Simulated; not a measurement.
**Nudged elastic band, with input and output: Ga$_{8}$SbAs$_{4}$P$_{2}$ (part 1 of 3)**

System: Ga$_{8}$SbAs$_{4}$P$_{2}$ (defect cell, 15 atoms in the cell).
Method: DFT PBEsol, scalar-relativistic, plane waves, PAW, no spin polarisation.

The structure derives from a Materials Project entry. It belongs to a series of runs on one base structure; here: climbing-image band for the jump of Sb by 3.92 A.

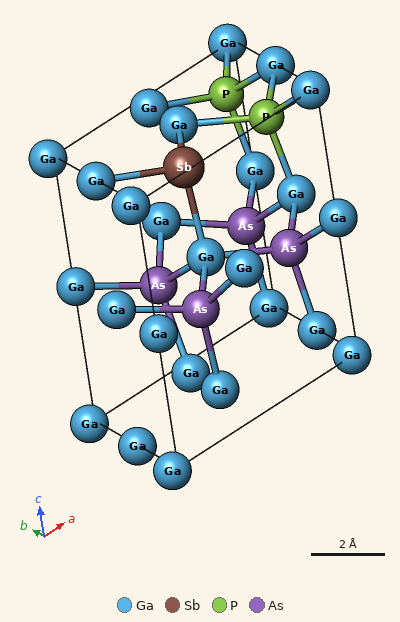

*The input geometry (ball-and-stick view of the cell of the calculation, seen slightly off an axis).*

The input:
```yaml
crystal:
  lattice:
    - [3.9221596229, 6.7933797423, 0.0]
    - [-3.9221596229, 6.7933797423, 0.0]
    - [0.0, 4.5289198282, 6.4086276836]
  atoms:
    - { symbol: Ga, position: [-0.0259714105, 0.0139347497, 0.9981019111] }
    - { symbol: Ga, position: [0.0034678956, 0.5024067501, 0.9917186042] }
    - { symbol: Ga, position: [0.4984897227, -0.0585582869, 0.9735004715] }
    - { symbol: Ga, position: [0.4984897227, 0.5865680927, 0.9735004715] }
    - { symbol: Ga, position: [0.5002924337, 0.5059871172, 0.4877333319] }
    - { symbol: Ga, position: [0.4873064397, 0.9844153097, 0.5438629409] }
    - { symbol: Ga, position: [1.0043351786, 0.4981807785, 0.5067923101] }
    - { symbol: Ga, position: [1.0043351786, 0.9906917328, 0.5067923101] }
    - { symbol: Sb, position: [0.4005557245, 0.3511912413, 0.8970617929] }
    - { symbol: P, position: [0.8713218784, 0.3845450756, 0.8761745947] }
    - { symbol: P, position: [0.8713218784, 0.8679584513, 0.8761745947] }
    - { symbol: As, position: [0.8708300469, 0.8758027511, 0.3775644509] }
    - { symbol: As, position: [0.8770052625, 0.3707281226, 0.3815384924] }
    - { symbol: As, position: [0.3816655178, 0.8795829558, 0.3670753794] }
    - { symbol: As, position: [0.3816655178, 0.371676147, 0.3670753794] }
basis:
  ecutwfc: 420
  xc_grid: 2
kpoints:
  mp_grid: { grid: [2, 2, 2], shift: [0.0, 0.0, 0.0] }
hamiltonian:
  xc: pbesol
scf:
  occupations: { method: gaussian, width: 0.02 }
output:
  forces: true
neb:
  images: 5
  f_tol: 0.05
  max_iterations: 70
  order_check: false
  final_atoms:
    - { symbol: Ga, position: [0.0036130902, 0.0019593696, 0.9924681705] }
    - { symbol: Ga, position: [-0.026708478, 0.5141646999, 0.9983790783] }
    - { symbol: Ga, position: [0.4988045626, 0.0867185191, 0.9731708248] }
    - { symbol: Ga, position: [0.4988045626, 0.4413060935, 0.9731708248] }
    - { symbol: Ga, position: [0.4878487445, 0.4842004285, 0.5437503984] }
    - { symbol: Ga, position: [0.4993329096, 1.0067171008, 0.4872328888] }
    - { symbol: Ga, position: [1.0044638097, 0.4908037379, 0.5068735884] }
    - { symbol: Ga, position: [1.0044638097, 0.997858864, 0.5068735884] }
    - { symbol: Sb, position: [0.4010768777, -0.1489145649, 0.8967522522] }
    - { symbol: P, position: [0.871362872, 0.3678364619, 0.8762596597] }
    - { symbol: P, position: [0.871362872, 0.8845410064, 0.8762596597] }
    - { symbol: As, position: [0.8760892115, 0.8708324868, 0.3822458149] }
    - { symbol: As, position: [0.8714552796, 0.3753703938, 0.3778039328] }
    - { symbol: As, position: [0.381570432, 0.871507849, 0.3667131771] }
    - { symbol: As, position: [0.381570432, 0.3802085419, 0.3667131771] }
```

Command:
```bash
dft run input.yaml --threads 4 --pin off --max-ram 10240MiB --backend cpu --events-out ev --progress --plain --runs-dir out
```

The program's output:
```
Warning: neb: disabling space-group detection — the band's intermediate images generally break the endpoint symmetry, so no spatial operation reduces the k-mesh or symmetrises the density, except that a semilocal band can use its path's symmetry ahead of convergence; time reversal is kept, so that k and −k are solved as one point where they differ and the mesh holds both, and exact exchange and, on two spinor components, a DFT+U term hold to it where the run has them: on two components no moment then forms, and a state that bears one, which a typed moment (crystal.atoms[].spin; refused beside efield: under a hybrid functional) reaches, can lie lower, under hf by electronvolts; crystal.symmetry.detect: false (a key that needs symmetry detection or time reversal refuses this as the deck is read) with time_reversal: false beside it drops time reversal too
Engine: dft, x86_64-unknown-linux-gnu
Pseudopotentials: kind: paw
Pseudopotential: Ga, paw, valence charge 13, recommended cutoff 420 eV (normal), Ga.paw
Pseudopotential: Sb, paw, valence charge 15, recommended cutoff 420 eV (normal), Sb.paw
Pseudopotential: P, paw, valence charge 5, recommended cutoff 420 eV (normal), P.paw
Pseudopotential: As, paw, valence charge 15, recommended cutoff 420 eV (normal), As.paw
Functional definition: PBEsol
  exchange = pbesol_x
  correlation = pbesol_c
parallel-image band execution: 4 concurrent image workers
NEB image 0
Crystal: 15 atoms, lattice volume = 341.512 Å³
Basis set: ecut = 420 eV, 6621 PW (Γ), exchange–correlation on 108×108×108 points (8 copies of the dense FFT grid, shifted against one another)
Bands: 114, of which v1, the nominal top of the filled ones, is band 95 counted from 1 (94 counted from 0)
Symmetry: 1 space group operations
k-points: 8
Non-local potential: Ga, projectors of the file, l = 0: 2, l = 1: 2, l = 2: 3, l = 3: 1
Non-local potential: Sb, projectors of the file, l = 0: 2, l = 1: 2, l = 2: 2, l = 3: 2
Non-local potential: P, projectors of the file, l = 0: 2, l = 1: 2, l = 2: 2
Non-local potential: As, projectors of the file, l = 0: 2, l = 1: 2, l = 2: 3, l = 3: 1
PAW form: soft (Blöchl's): semilocal exchange-correlation on the pseudo side does not see the compensation charge
PAW frozen core: Ga, regenerated for the run's functional, and the local potential with it (the file was generated under x = pbe(κ = 0.804, μ = 0.2195149727645171), c = pbe(β = 0.06672455060314922))
PAW frozen core: Sb, regenerated for the run's functional, and the local potential with it (the file was generated under x = pbe(κ = 0.804, μ = 0.2195149727645171), c = pbe(β = 0.06672455060314922))
PAW frozen core: P, regenerated for the run's functional, and the local potential with it (the file was generated under x = pbe(κ = 0.804, μ = 0.2195149727645171), c = pbe(β = 0.06672455060314922))
PAW frozen core: As, regenerated for the run's functional, and the local potential with it (the file was generated under x = pbe(κ = 0.804, μ = 0.2195149727645171), c = pbe(β = 0.06672455060314922))
PAW one-centre angular grid: Ga, 590 points (default); XC on 64 Gauss nodes
PAW one-centre angular grid: Sb, 590 points (default); XC on 64 Gauss nodes
PAW one-centre angular grid: P, 110 points (default); XC on 64 Gauss nodes
PAW one-centre angular grid: As, 590 points (default); XC on 64 Gauss nodes
Initial density: superposition of atomic densities (neutral atoms: chi_scale 0, normalization atom), corrected by the library's trained network
Initial wavefunctions: pseudopotential atomic-orbital guess
Functional: x = pbesol(κ = 0.804, μ = 0.12345679012345678), c = pbesol(β = 0.046)
SCF iter   1: F=—  HF=-57087.449697 eV  |F-HF|=—  |Δ(HF+E_count)|=         —  Δρ=4.22e-3  dr2=1.29e-1  ethr=1.77e-3  ⟨swp⟩=7.4  Hψ=3669  notcnv=0  defer=3
preconditioner: auto → Resta (q_TF=auto, 2.472 Å⁻¹)  ε∞=3.8  [insulator: Δε(μ)=0.172 eV  Ē_g=14.153 eV  σ=0.020 eV  W_gap=1.00  n_scr=88 (ndim 8)  ℏωp=23.7 eV  f_vac=0.029  D(μ)=0.00/eV (n_scr^D=0)  ε∞_Penn≈3.8]
SCF iter   2: F=—  HF=-57087.404037 eV  |F-HF|=—  |Δ(HF+E_count)|=   4.57e-2  Δρ=2.16e-3  dr2=2.68e-2  ethr=6.80e-5  ⟨swp⟩=2.9  Hψ=1290  notcnv=0  defer=97
SCF iter   3: F=—  HF=-57087.396991 eV  |F-HF|=—  |Δ(HF+E_count)|=   7.05e-3  Δρ=6.26e-4  dr2=1.41e-3  ethr=1.42e-5  ⟨swp⟩=2.0  Hψ=1430  notcnv=0  defer=97
SCF iter   4: F=—  HF=-57087.396404 eV  |F-HF|=—  |Δ(HF+E_count)|=   5.87e-4  Δρ=2.36e-4  dr2=2.80e-4  ethr=7.44e-7  ⟨swp⟩=2.0  Hψ=1566  notcnv=0  defer=97
SCF iter   5: F=—  HF=-57087.396362 eV  |F-HF|=—  |Δ(HF+E_count)|=   4.16e-5  Δρ=9.58e-5  dr2=4.82e-5  ethr=1.48e-7  ⟨swp⟩=2.0  Hψ=1411  notcnv=0  defer=97
SCF iter   6: F=—  HF=-57087.396362 eV  |F-HF|=—  |Δ(HF+E_count)|=   6.06e-7  Δρ=3.44e-5  dr2=6.55e-6  ethr=2.55e-8  ⟨swp⟩=2.0  Hψ=1597  notcnv=0  defer=97
SCF iter   7: F=—  HF=-57087.396363 eV  |F-HF|=—  |Δ(HF+E_count)|=   1.58e-6  Δρ=1.21e-5  dr2=6.87e-7  ethr=3.47e-9  ⟨swp⟩=2.0  Hψ=1573  notcnv=0  defer=97
SCF iter   8: F=-57087.396363 eV  HF=-57087.396363 eV  |F-HF|=2.31e-9  |Δ(HF+E_count)|=   2.08e-7  Δρ=4.69e-6  dr2=7.96e-8  ethr=5.29e-11  ⟨swp⟩=5.1  Hψ=3754  notcnv=0
SCF 1 converged in 8 iterations: F = -57087.396363 eV  dr2 = 7.96e-8
  greatest PAW one-centre occupation: 0.999 electrons in one spin orbital (limit 2), on the As atom at site 13 (counted from 0), in its partial waves of l = 2
NSCF: frozen V_eff on 8 k-points
NEB image 6
SCF iter   1: F=—  HF=-57087.450232 eV  |F-HF|=—  |Δ(HF+E_count)|=         —  Δρ=4.23e-3  dr2=1.29e-1  ethr=1.77e-3  ⟨swp⟩=7.0  Hψ=3613  notcnv=0  defer=11
preconditioner: auto → Resta (q_TF=auto, 2.472 Å⁻¹)  ε∞=3.8  [insulator: Δε(μ)=0.177 eV  Ē_g=14.152 eV  σ=0.020 eV  W_gap=1.00  n_scr=88 (ndim 8)  ℏωp=23.7 eV  f_vac=0.029  D(μ)=0.00/eV (n_scr^D=0)  ε∞_Penn≈3.8]
SCF iter   2: F=—  HF=-57087.404322 eV  |F-HF|=—  |Δ(HF+E_count)|=   4.59e-2  Δρ=2.17e-3  dr2=2.71e-2  ethr=6.84e-5  ⟨swp⟩=2.9  Hψ=1283  notcnv=0  defer=97
SCF iter   3: F=—  HF=-57087.397196 eV  |F-HF|=—  |Δ(HF+E_count)|=   7.13e-3  Δρ=6.31e-4  dr2=1.42e-3  ethr=1.43e-5  ⟨swp⟩=2.1  Hψ=1435  notcnv=0  defer=97
SCF iter   4: F=—  HF=-57087.396602 eV  |F-HF|=—  |Δ(HF+E_count)|=   5.94e-4  Δρ=2.37e-4  dr2=2.82e-4  ethr=7.54e-7  ⟨swp⟩=2.0  Hψ=1566  notcnv=0  defer=97
SCF iter   5: F=—  HF=-57087.396559 eV  |F-HF|=—  |Δ(HF+E_count)|=   4.28e-5  Δρ=9.58e-5  dr2=4.83e-5  ethr=1.49e-7  ⟨swp⟩=2.0  Hψ=1411  notcnv=0  defer=97
SCF iter   6: F=—  HF=-57087.396554 eV  |F-HF|=—  |Δ(HF+E_count)|=   5.08e-6  Δρ=3.44e-5  dr2=6.55e-6  ethr=2.55e-8  ⟨swp⟩=2.0  Hψ=1597  notcnv=0  defer=97
SCF iter   7: F=—  HF=-57087.396556 eV  |F-HF|=—  |Δ(HF+E_count)|=   1.60e-6  Δρ=1.21e-5  dr2=6.93e-7  ethr=3.47e-9  ⟨swp⟩=2.0  Hψ=1573  notcnv=0  defer=97
SCF iter   8: F=-57087.396556 eV  HF=-57087.396556 eV  |F-HF|=3.15e-9  |Δ(HF+E_count)|=   2.03e-7  Δρ=4.69e-6  dr2=7.99e-8  ethr=5.29e-11  ⟨swp⟩=5.1  Hψ=3755  notcnv=0
SCF 2 converged in 8 iterations: F = -57087.396556 eV  dr2 = 7.99e-8
[... from here on the iterations of each SCF are left out, up to the last one ...]
NSCF: frozen V_eff on 8 k-points
NEB end point (image 0): max|allowed force component| = 1.642e-2 eV/Å (the criterion of neb.relax_end_points is 1.000e-2)
NEB end point (image 6): max|allowed force component| = 4.774e-3 eV/Å (the criterion of neb.relax_end_points is 1.000e-2)
NEB image 1
preconditioner: auto → LDOS  [insulator: Δε(μ)=0.041 eV  Ē_g=14.217 eV  σ=0.020 eV  W_gap=0.85  n_scr=88 (ndim 8)  ℏωp=23.7 eV  f_vac=0.030  D(μ)=5.81/eV (n_scr^D=26)  ε∞_Penn≈3.8  β→1.0]
SCF 3 converged in 14 iterations: F = -57083.289398 eV  dr2 = 8.92e-8
NEB image 2
preconditioner: auto → LDOS  [insulator: Δε(μ)=0.033 eV  Ē_g=14.270 eV  σ=0.020 eV  W_gap=0.76  n_scr=88 (ndim 8)  ℏωp=23.3 eV  f_vac=0.133  D(μ)=8.14/eV (n_scr^D=58)  ε∞_Penn≈3.7  β→1.0]
preconditioner: auto → Resta (q_TF=auto, 2.472 Å⁻¹)  ε∞=3.2  [insulator: Δε(μ)=0.074 eV  Ē_g=15.896 eV  σ=0.020 eV  W_gap=0.99  n_scr=88 (ndim 8)  ℏωp=23.7 eV  f_vac=0.098  D(μ)=0.45/eV (n_scr^D=0)  ε∞_Penn≈3.2  vacuum switching on, ρ_ref=1.8e-2 e/Å³  β→0.5]
SCF 4 converged in 13 iterations: F = -57037.940931 eV  dr2 = 2.55e-8
NEB image 3
preconditioner: auto → LDOS  [metal: Δε(μ)=0.019 eV  Ē_g=17.155 eV  σ=0.020 eV  W_gap=0.50  n_scr=88 (ndim 8)  ℏωp=17.9 eV  f_vac=0.255  D(μ)=41.86/eV (n_scr^D=608)  β→1.0]
preconditioner: auto → Resta (q_TF=auto, 2.472 Å⁻¹)  ε∞=1.0  [insulator: Δε(μ)=0.160 eV  Ē_g=65.886 eV  σ=0.020 eV  W_gap=1.00  n_scr=88 (ndim 8)  ℏωp=5.3 eV  f_vac=0.389  D(μ)=0.00/eV (n_scr^D=0)  ε∞_Penn≈1.0  vacuum switching on, ρ_ref=3.1e-1 e/Å³  β→0.5]
SCF 5 converged in 19 iterations: F = -56891.486147 eV  dr2 = 4.65e-8
NEB image 4
preconditioner: auto → LDOS  [metal: Δε(μ)=0.014 eV  Ē_g=14.263 eV  σ=0.020 eV  W_gap=0.38  n_scr=88 (ndim 8)  ℏωp=23.5 eV  f_vac=0.132  D(μ)=16.67/eV (n_scr^D=168)  β→1.0]
SCF 6 converged in 13 iterations: F = -57038.016074 eV  dr2 = 1.58e-8
NEB image 5
preconditioner: auto → LDOS  [insulator: Δε(μ)=0.042 eV  Ē_g=14.217 eV  σ=0.020 eV  W_gap=0.86  n_scr=88 (ndim 8)  ℏωp=23.7 eV  f_vac=0.030  D(μ)=5.07/eV (n_scr^D=26)  ε∞_Penn≈3.8  β→1.0]
SCF 7 converged in 14 iterations: F = -57083.296264 eV  dr2 = 7.54e-8
NEB iter   1: max|band force component| = 6.988e2 eV/Å  barrier→ = 195.9102 eV  barrier← = 195.9104 eV  Δτ_max = 0.2000 Å  (89 SCF iters)
NEB image 1
Initial density: handed on by an earlier stage of this run
Initial wavefunctions: those handed on with the density
preconditioner: auto → Resta (q_TF=auto, 2.472 Å⁻¹)  ε∞=3.8  [insulator: Δε(μ)=0.135 eV  Ē_g=14.257 eV  σ=0.020 eV  W_gap=1.00  n_scr=88 (ndim 8)  ℏωp=23.7 eV  f_vac=0.024  D(μ)=0.00/eV (n_scr^D=0)  ε∞_Penn≈3.8]
SCF 8 converged in 9 iterations: F = -57085.920453 eV  dr2 = 2.23e-8
NEB image 2
preconditioner: auto → LDOS  [insulator: Δε(μ)=0.026 eV  Ē_g=14.522 eV  σ=0.020 eV  W_gap=0.64  n_scr=88 (ndim 8)  ℏωp=23.7 eV  f_vac=0.028  D(μ)=9.31/eV (n_scr^D=58)  ε∞_Penn≈3.7  β→1.0]
preconditioner: auto → Resta (q_TF=auto, 2.472 Å⁻¹)  ε∞=3.7  [insulator: Δε(μ)=0.059 eV  Ē_g=14.460 eV  σ=0.020 eV  W_gap=0.96  n_scr=88 (ndim 8)  ℏωp=23.7 eV  f_vac=0.026  D(μ)=1.59/eV (n_scr^D=0)  ε∞_Penn≈3.7  β→0.5]
SCF 9 converged in 10 iterations: F = -57062.458783 eV  dr2 = 1.00e-8
NEB image 3
preconditioner: auto → Resta (q_TF=auto, 2.472 Å⁻¹)  ε∞=3.6  [insulator: Δε(μ)=0.079 eV  Ē_g=14.622 eV  σ=0.020 eV  W_gap=0.99  n_scr=88 (ndim 8)  ℏωp=23.7 eV  f_vac=0.030  D(μ)=0.28/eV (n_scr^D=0)  ε∞_Penn≈3.6]
SCF 10 converged in 10 iterations: F = -57039.479441 eV  dr2 = 2.08e-8
NEB image 4
preconditioner: auto → Resta (q_TF=auto, 2.472 Å⁻¹)  ε∞=3.7  [insulator: Δε(μ)=0.221 eV  Ē_g=14.526 eV  σ=0.020 eV  W_gap=1.00  n_scr=88 (ndim 8)  ℏωp=23.7 eV  f_vac=0.033  D(μ)=0.00/eV (n_scr^D=0)  ε∞_Penn≈3.7]
SCF 11 converged in 9 iterations: F = -57065.669313 eV  dr2 = 8.15e-8
NEB image 5
preconditioner: auto → Resta (q_TF=auto, 2.472 Å⁻¹)  ε∞=3.8  [insulator: Δε(μ)=0.104 eV  Ē_g=14.259 eV  σ=0.020 eV  W_gap=1.00  n_scr=88 (ndim 8)  ℏωp=23.7 eV  f_vac=0.024  D(μ)=0.02/eV (n_scr^D=0)  ε∞_Penn≈3.8]
SCF 12 converged in 9 iterations: F = -57085.978897 eV  dr2 = 2.21e-8
NEB iter   2: max|band force component| = 1.393e2 eV/Å  barrier→ = 47.9169 eV  barrier← = 47.9171 eV  Δτ_max = 0.2000 Å  (47 SCF iters)
[... from here on the SCF iterations and repeated set-up lines of each step are left out, up to the last step ...]
NEB image 1
SCF 13 converged in 8 iterations: F = -57086.510039 eV  dr2 = 3.44e-8
NEB image 2
SCF 14 converged in 12 iterations: F = -57073.617705 eV  dr2 = 1.61e-8
NEB image 3
SCF 15 converged in 8 iterations: F = -57051.035130 eV  dr2 = 8.09e-8
NEB image 4
SCF 16 converged in 9 iterations: F = -57075.379688 eV  dr2 = 3.54e-8
NEB image 5
SCF 17 converged in 8 iterations: F = -57086.522948 eV  dr2 = 2.37e-8
NEB iter   3: max|band force component| = 1.010e2 eV/Å  barrier→ = 36.3612 eV  barrier← = 36.3614 eV  Δτ_max = 0.2000 Å  (45 SCF iters)
NEB image 1
SCF 18 converged in 8 iterations: F = -57086.800456 eV  dr2 = 2.61e-8
NEB image 2
SCF 19 converged in 9 iterations: F = -57081.950608 eV  dr2 = 2.83e-8
NEB image 3
SCF 20 converged in 9 iterations: F = -57069.513708 eV  dr2 = 3.10e-8
NEB image 4
SCF 21 converged in 9 iterations: F = -57081.755161 eV  dr2 = 1.58e-8
NEB image 5
SCF 22 converged in 8 iterations: F = -57086.865229 eV  dr2 = 3.29e-8
NEB iter   4: max|band force component| = 5.040e1 eV/Å  barrier→ = 17.8827 eV  barrier← = 17.8828 eV  Δτ_max = 0.2000 Å  (43 SCF iters)
NEB image 1
SCF 23 converged in 7 iterations: F = -57086.829427 eV  dr2 = 6.96e-8
NEB image 2
SCF 24 converged in 9 iterations: F = -57084.530906 eV  dr2 = 1.71e-8
NEB image 3
SCF 25 converged in 9 iterations: F = -57077.586318 eV  dr2 = 2.54e-8
NEB image 4
SCF 26 converged in 10 iterations: F = -57083.911853 eV  dr2 = 6.41e-8
NEB image 5
SCF 27 converged in 8 iterations: F = -57086.900781 eV  dr2 = 2.39e-8
NEB iter   5: max|band force component| = 2.594e1 eV/Å  barrier→ = 9.8100 eV  barrier← = 9.8102 eV  Δτ_max = 0.1974 Å  (43 SCF iters)
NEB image 1
SCF 28 converged in 8 iterations: F = -57086.844599 eV  dr2 = 2.08e-8
NEB image 2
SCF 29 converged in 9 iterations: F = -57086.014659 eV  dr2 = 2.12e-8
NEB image 3
SCF 30 converged in 9 iterations: F = -57081.996266 eV  dr2 = 1.45e-8
```

A run of the PBEsol path search behind this (15 atoms in its input) took 19 min (wall time) on 4 threads of Intel Xeon Platinum 8259CL (Skylake/Cascade Lake), with a peak memory of 2.4 GiB. The host was shared with other jobs. The program was a development build.
